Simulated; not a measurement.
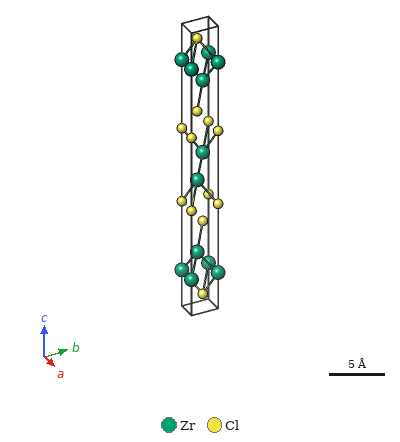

Figure 1. The input geometry (ball-and-stick view of the cell 3 times as large as that of the calculation, set on its symmetry axes, seen slightly off an axis). An atom can appear more than once, as a periodic image.

**Run report: ZrCl, band-structure calculation**

The run: band-structure calculation of ZrCl (4 atoms in the cell). Method and program: DFT, LDA, all-electron LAPW, scalar-relativistic, no spin polarisation.

The structure derives from an entry of the Crystallography Open Database. Its volume is 1.02 times that of the source entry. It belongs to a series of runs on one base structure; here: volume scaled by 1.02.

Input
```yaml
crystal:
  lattice:
    - [1.7162902755, 0.9909006526, 8.9455238344]
    - [-1.7162902755, 0.9909006526, 8.9455238344]
    - [0.0, -1.9818013052, 8.9455238344]
  atoms:
    - { symbol: Zr, position: [0.1276, 0.1276, 0.1276] }
    - { symbol: Zr, position: [0.8724, 0.8724, 0.8724] }
    - { symbol: Cl, position: [0.3708, 0.3708, 0.3708] }
    - { symbol: Cl, position: [0.6292, 0.6292, 0.6292] }
kpoints:
  mp_grid: { grid: [9, 9, 9] }
  band_path:
    path:
      - [0.0, 0.0, 0.0]
      - [0.5, 0.5, 0.5]
      - [0.8251532559, 0.1748467441, 0.5]
      - [0.5, -0.1748467441, 0.1748467441]
      - [0.5, 0.0, 0.0]
      - [0.0, 0.0, 0.0]
      - [0.3374233721, -0.3374233721, 0.0]
      - [0.6625766279, 0.0, 0.3374233721]
      - [0.5, 0.0, 0.5]
    npoints: 5
scf:
  occupations: { method: fermi_dirac, width: 0.02 }
hamiltonian:
  xc: lda
  pseudopotentials: { kind: all_electron, lapw: { basis_error: 0.0005 } }
output:
  forces: true
  stress: true
  eigenvalues: true
```

Run on 1 thread of Arm Neoverse V1, 112 GiB of memory available, shared host.

Launched with:
```bash
dft run input.yaml --threads 1 --pin off --max-ram 4096MiB --backend cpu --events-out ev --progress --plain --runs-dir out
```

The program's output
```
LAPW: plane waves up to 7.635 Å⁻¹, error target 5.0e-4 eV per atom; small_component_spin mean_spin; Cl in spheres of 1.412 Å, 15 of its electrons in bands, Dirac shells []; Zr in spheres of 1.443 Å, 28 of its electrons in bands, Dirac shells [] (how accurate: hamiltonian.pseudopotentials.lapw.basis_error, Limitations)
Engine: dft, aarch64-unknown-linux-gnu
Pseudopotentials: kind: all_electron
Pseudopotential: Zr, LAPW, valence charge 28, lapw/all_electron/scalar/gaussian/Zr, Koelling and Harmon's equation, gaussian nucleus
Pseudopotential: Cl, LAPW, valence charge 15, lapw/all_electron/scalar/gaussian/Cl, Koelling and Harmon's equation, gaussian nucleus
Functional definition: SPW92
  exchange = slater_x
  correlation = pw_c
Crystal: 4 atoms, lattice volume = 91.280 Å³
Basis set: ecut = 222.09222355748636 eV, 681 PW (Γ), FFT grids on a1−a3, a2−a3, a3, exchange–correlation at level 2
Bands: 52, of which v1, the nominal top of the filled ones, is band 43 counted from 1 (42 counted from 0)
Symmetry: 12 space group operations
Space group: R-3m (ITA 166), of the structure as read, at distance tolerance 4.5e-5 Å
k-points: 85 of 729
Non-local potential: Zr, projectors of the file, none
Non-local potential: Cl, projectors of the file, none
Initial density: superposition of atomic densities (chi_scale 0.1, normalization cell, long waves of neutral atoms (reshape's long-wave potential 6.73 eV rms, cloud 2.77 Å wide))
Initial wavefunctions: plane waves of lowest kinetic energy (no species holds an atomic orbital)
Functional: x = slater, c = lda
iter 1 solved again at ethr=2.62e-3 eV; its pass at ethr=1.00e-1 eV (dr2=2.25e0 eV) is discarded
SCF iter   1: F=—  HF=-220689.908948 eV  |F-HF|=—  |Δ(HF+E_count)|=         —  Δρ=2.99e-2  dr2=2.26e0  ethr=2.62e-3  ⟨swp⟩=2.0  Hψ=26311  notcnv=0
preconditioner: auto → LDOS  [insulator: Δε(μ)=0.115 eV  Ē_g=7.584 eV  σ=0.020 eV  W_gap=0.73  n_scr=36 (ndim 8)  ℏωp=18.2 eV  f_vac=0.017  D(μ)=0.33/eV (n_scr^D=2)  ε∞_Penn≈6.8  β→1.0]
SCF iter   2: F=—  HF=-220690.287794 eV  |F-HF|=—  |Δ(HF+E_count)|=   3.79e-1  Δρ=2.61e-2  dr2=4.89e0  ethr=2.62e-3  ⟨swp⟩=3.0  Hψ=14661  notcnv=0
SCF iter   3: F=—  HF=-220689.293254 eV  |F-HF|=—  |Δ(HF+E_count)|=   9.95e-1  Δρ=1.24e-2  dr2=1.78e0  ethr=2.62e-3  ⟨swp⟩=3.0  Hψ=13292  notcnv=0
iter 4 solved again at ethr=6.74e-5 eV; its pass at ethr=2.07e-3 eV (dr2=5.79e-2 eV) is discarded
SCF iter   4: F=—  HF=-220689.135317 eV  |F-HF|=—  |Δ(HF+E_count)|=   1.58e-1  Δρ=3.90e-3  dr2=5.81e-2  ethr=6.74e-5  ⟨swp⟩=2.0  Hψ=21475  notcnv=0
SCF iter   5: F=—  HF=-220689.126713 eV  |F-HF|=—  |Δ(HF+E_count)|=         —  Δρ=1.74e-3  dr2=1.40e-2  ethr=6.74e-5  ⟨swp⟩=2.0  Hψ=14025  notcnv=0
the basis was enlarged: its passes take 852.6 KiB over the memory plan, 1 of 1 planned eigensolver slots
SCF iter   6: F=—  HF=-220689.124817 eV  |F-HF|=—  |Δ(HF+E_count)|=   1.90e-3  Δρ=2.92e-4  dr2=3.51e-4  ethr=1.63e-5  ⟨swp⟩=2.0  Hψ=13276  notcnv=0
SCF iter   7: F=—  HF=-220689.124718 eV  |F-HF|=—  |Δ(HF+E_count)|=   9.86e-5  Δρ=6.39e-5  dr2=1.80e-5  ethr=4.08e-7  ⟨swp⟩=3.0  Hψ=13579  notcnv=0
SCF iter   8: F=—  HF=-220689.124713 eV  |F-HF|=—  |Δ(HF+E_count)|=   4.91e-6  Δρ=2.13e-5  dr2=1.10e-6  ethr=2.09e-8  ⟨swp⟩=2.0  Hψ=13269  notcnv=0
SCF iter   9: F=-220689.124713 eV  HF=-220689.124713 eV  |F-HF|=1.00e-8  |Δ(HF+E_count)|=   1.58e-7  Δρ=2.82e-6  dr2=8.36e-9  ethr=1.28e-9  ⟨swp⟩=2.0  Hψ=13269  notcnv=0
SCF 1 converged in 9 iterations: F = -220689.124713 eV  dr2 = 8.36e-9
NSCF: frozen V_eff on 41 k-points
SCF converged after 9 iterations
Free energy (F): -220689.124713 eV
Harris-Foulkes:  -220689.124713 eV  (|F-HF|=1.00e-8)
Internal energy: -220689.124239 eV  (E = F + TS)
E sigma→0 (E₀):  -220689.124476 eV
Entropy (-TS):   -0.000474 eV (-0.119 meV/atom)
Fermi energy:    10.123773 eV
--- Per-component energies (eV) ---
  E_band       = -10077.736863
  E_kinetic    = 227164.364826
  E_xc         = -7464.684037
  E_electrostatic = -440388.805027  (all electrons and nuclei)
  E_smearing   = -0.000474  (= −TS)
  E_closure    = 0.000000  (closes the sum)
  E_atoms      = -220666.392871  (free atoms, spherical and without spin; not in F)
  Σ components = -220689.124713   (vs F -220689.124713, Δ=0.00e0)
  Basis errors (estimates in eV, not in F): energy 1.1e-4 per atom: plane waves 8.3e-5 (4.5e-5 summed), levels above the bands 5.0e-117, relativity 3.3e-9, radial functions 2.2e-5, core shells 2.9e-7; eigenvalues (radial functions only) 6.9e-7; not estimated: angular momenta, meshes, grids; target (lapw.basis_error) 5.0e-4; muffin-tin radii Cl 1.412 Å, Zr 1.443 Å
--- Forces (eV/Å), atoms counted from 1 ---
  atom   1  Zr     0.00000000     0.00000000    -4.92864311
  atom   2  Zr     0.00000000    -0.00000000     4.92864311
  atom   3  Cl     0.00000000    -0.00000000     3.85809596
  atom   4  Cl     0.00000000     0.00000000    -3.85809596
  max |Σ_I F_I| component: 4.44e-16 eV/Å
--- Stress (GPa, compression-positive) ---
       -4.290562       0.000000      -0.000000
        0.000000      -4.290562       0.000000
       -0.000000       0.000000     -12.076795
  P = ⅓ Tr σ = -6.8860 GPa (-68.860 kbar)
--- Band table (eV; the first three rows and the last of 85) ---
  k-point 0: bands = ["-301.4456", "-301.4456", "-301.4156", "-301.4156", "-301.4156", "-301.4156", "-234.8069", "-234.8069", "-174.7680", "-174.7679", "-174.6658", "-174.6658", "-174.6658", "-174.6658", "-159.2505", "-159.2505", "-159.2505", "-159.2505", "-159.2450", "-159.2450", "-159.2223", "-159.2223", "-159.2223", "-159.2223", "-39.0467", "-38.8183", "-17.4739", "-16.9046", "-16.9046", "-16.6349", "-16.6349", "-16.6216", "-5.6280", "-4.0500", "4.5655", "6.7906", "7.1230", "8.2808", "8.2808", "8.4915", "9.1500", "9.1500", "10.2910", "10.2910", "10.3675", "10.3675", "12.3247", "12.9262", "12.9262", "14.3984", "14.3984", "14.7787"]
  k-point 1: bands = ["-301.4456", "-301.4456", "-301.4156", "-301.4156", "-301.4156", "-301.4156", "-234.8069", "-234.8069", "-174.7679", "-174.7679", "-174.6658", "-174.6658", "-174.6658", "-174.6658", "-159.2505", "-159.2505", "-159.2505", "-159.2505", "-159.2450", "-159.2450", "-159.2223", "-159.2223", "-159.2223", "-159.2223", "-39.0361", "-38.8198", "-17.4636", "-16.9884", "-16.9253", "-16.6679", "-16.6357", "-16.5947", "-5.5338", "-4.0194", "4.7615", "6.7660", "7.2254", "7.8219", "8.1540", "8.6498", "8.7575", "9.1202", "9.9813", "10.3501", "10.5695", "10.6384", "12.2218", "12.6565", "12.9428", "14.1116", "14.4546", "14.7427"]
  k-point 2: bands = ["-301.4456", "-301.4456", "-301.4156", "-301.4156", "-301.4156", "-301.4156", "-234.8069", "-234.8069", "-174.7679", "-174.7679", "-174.6658", "-174.6658", "-174.6658", "-174.6658", "-159.2505", "-159.2505", "-159.2505", "-159.2505", "-159.2450", "-159.2450", "-159.2223", "-159.2223", "-159.2223", "-159.2223", "-39.0072", "-38.8253", "-17.4446", "-17.1566", "-16.9747", "-16.7360", "-16.6406", "-16.5755", "-5.2723", "-3.9531", "5.2087", "6.1749", "7.2710", "7.7910", "7.8651", "8.2475", "8.6221", "9.0095", "9.5162", "10.5566", "10.6532", "11.3088", "11.9386", "12.2247", "13.1446", "14.1611", "14.5335", "14.9673"]
  k-point 84: bands = ["-301.4456", "-301.4456", "-301.4156", "-301.4156", "-301.4156", "-301.4156", "-234.8069", "-234.8069", "-174.7679", "-174.7679", "-174.6658", "-174.6658", "-174.6658", "-174.6658", "-159.2505", "-159.2505", "-159.2505", "-159.2505", "-159.2450", "-159.2450", "-159.2223", "-159.2223", "-159.2223", "-159.2223", "-39.0361", "-38.8198", "-17.4635", "-16.9884", "-16.9253", "-16.6679", "-16.6357", "-16.5948", "-5.5289", "-4.0283", "5.1771", "5.7445", "7.7667", "7.8465", "8.1647", "8.7216", "9.0150", "9.0786", "9.9431", "10.3217", "10.3949", "10.6508", "12.1992", "12.6435", "12.9243", "14.1619", "14.4125", "14.4922"]
```

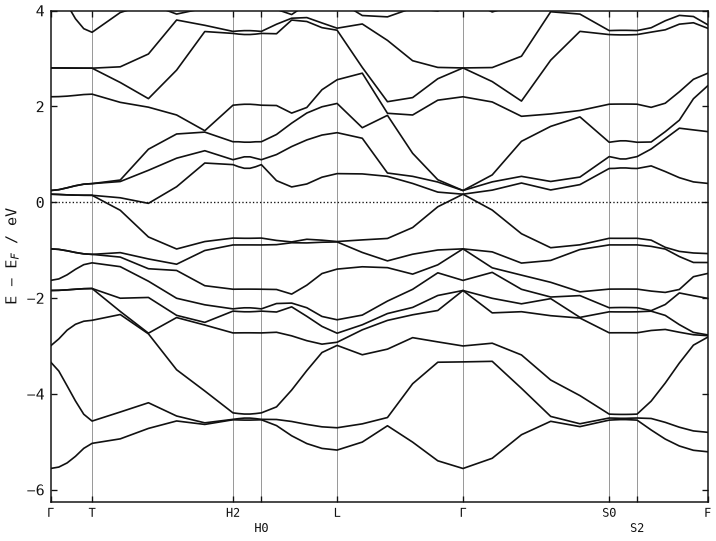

Figure 2. Band structure along Γ–T–H2–H0–L–Γ–S0–S2–F, with energies from the Fermi level. Bands cross the Fermi level: a metal at this level of theory.

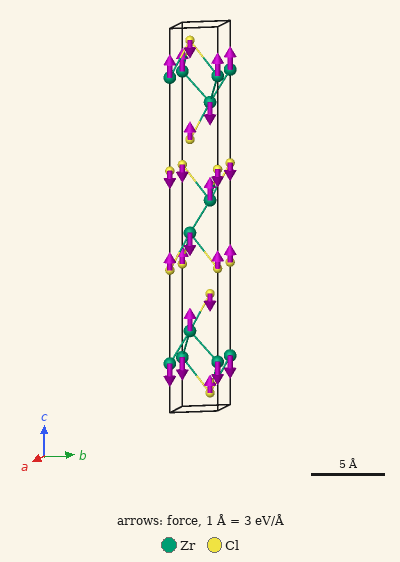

Figure 3. Forces on the atoms as pink arrows (ball-and-stick view of the cell 3 times as large as that of the calculation, set on its symmetry axes, seen slightly off an axis). The largest act on Zr1, Zr2 (4.93 eV/Å); Cl3, Cl4 (3.86 eV/Å). Atoms are counted from 1 in the order of the input and aren't labelled in the picture. The geometry is not a stationary point of this energy.

Summary

- outcome: converged
- space group (tolerance 0.01 Å): R-3m (166)
- electrons in bands (core shells apart): 86
- free energy: −220689.1247 eV
- Fermi energy: 10.124 eV
- pressure: −6.89 GPa
- electronic character: metal
- largest force (length of the vector): 4.929 eV/Å
- wall time: 1.9 min
- peak memory: 0.71 GiB
